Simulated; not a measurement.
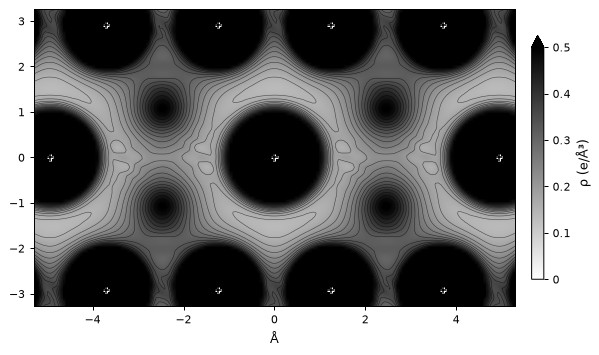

The valence electron density on a plane through atoms (crosses mark nuclei in the plane).

Computed with DFT PBEsol, scalar-relativistic, plane waves, PAW.

Candidates:
A. YCo₅, a = 4.94 Å, b = 4.94 Å, c = 3.97 Å, α = 90.00°, β = 90.00°, γ = 120.00°. Space group P6/mmm; computed pressure about −16 GPa in this cell; computed without spin polarisation.
B. Al, a = 4.01 Å, b = 4.01 Å, c = 4.01 Å, α = 90.00°, β = 90.00°, γ = 90.00°. Space group Fm-3m; computed without spin polarisation.
C. PbS, a = 5.90 Å, b = 5.90 Å, c = 5.90 Å, α = 90.00°, β = 90.00°, γ = 90.00°. Space group Fm-3m.

**Which candidate gave the map?**

Candidate A: YCo₅ on the (101) plane of the conventional cell, which holds Y and Co. Co–Co (2.47 Å): ρ at the midpoint is about 0.36 e/Å³. Y–Co (3.17 Å): ρ is about 0.15 e/Å³ halfway.

Run times: 3 timed runs behind this took 3.9 to 59 s of wall time each, on 1 to 2 threads of Arm Neoverse N1 or Intel Xeon 6975P-C (Granite Rapids). The hosts were shared, and the program was a development build.
